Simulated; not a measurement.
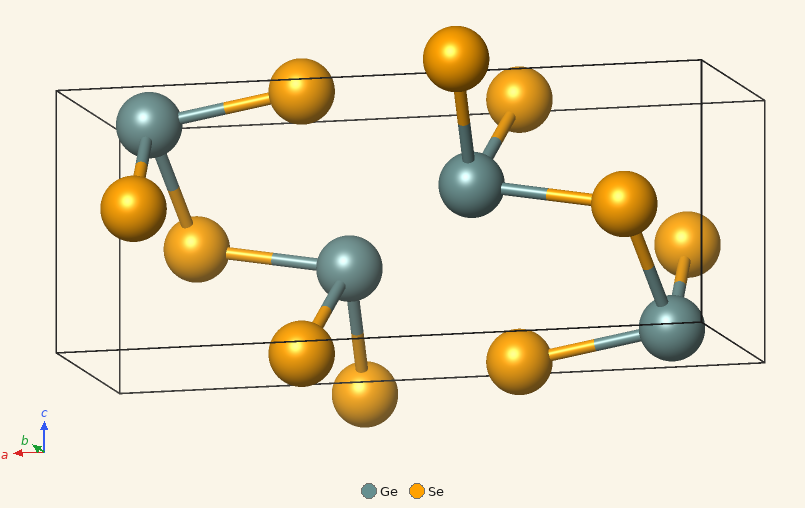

This ball-and-stick model is shown from a general direction. One conventional unit cell is outlined, and atoms on its boundary appear in each equivalent place. Some atoms of the next cells are drawn as well. Cell: a = 10.711 Å, b = 3.854 Å, c = 4.267 Å, α = 90.00°, β = 90.00°, γ = 90.00°.

Give a description of the structure.

The solid is GeSe. Space group: Pnma (No. 62). Lattice: primitive orthorhombic. Counting shared atoms by their share gives 4 Ge, 4 Se, or 8 atoms. Around each Ge lie three Se in a trigonal pyramidal arrangement at about 2.6 Å. The Se atoms are each bonded to three Ge in a trigonal pyramidal arrangement at about 2.6 Å. The contacts within bonding distance build GeSe layers parallel to (100).

Origin of the cell: a structure based on an entry of the Crystallography Open Database. Earlier steps of the study may have refined or changed the cell and positions. It was run through an electronic-structure code as a DFT input.

Cost: a run of the PBEsol single point behind this (8 atoms in its input) took 96 s on one thread of Intel Xeon 6975P-C (Granite Rapids), with a peak memory of 1 GiB. The host was shared, and the program was a development build.
